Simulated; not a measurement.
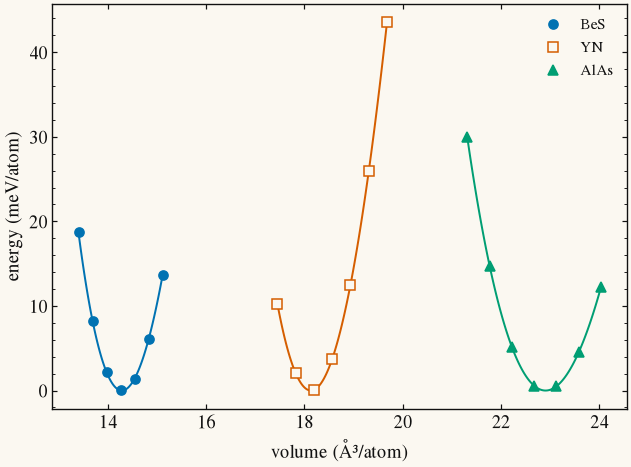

Calculation: plane-wave DFT, no spin polarisation; energies at scaled volumes of the given cell, shape and fractions fixed, counted from the fit's minimum, third-order Birch-Murnaghan fit. Level: PBE0.

- k mesh: 6×6×6
- occupations: Fermi–Dirac
- smearing width: 0.05 eV
- potentials: built-in PAW
- wave cutoff: 420 eV
- density cutoff: 1680 eV

Figure. Energy against volume, with one curve for each compound, for AlAs, BeS and YN (all in space group F-43m (No. 216)).

The fitted equilibrium volumes, smallest first, are BeS 14.287, YN 18.134, AlAs 22.907 Å³/atom. The fitted bulk moduli, smallest first, are AlAs 76.6, BeS 99.4, YN 120.4 GPa.

Run times: 3 timed runs behind this (PBE0 equation of state; inputs of 2 atoms) took 39 to 81 s of wall time each, on 2 threads of AMD EPYC 7R13 (Zen 3). The hosts were shared, and the program was a development build.
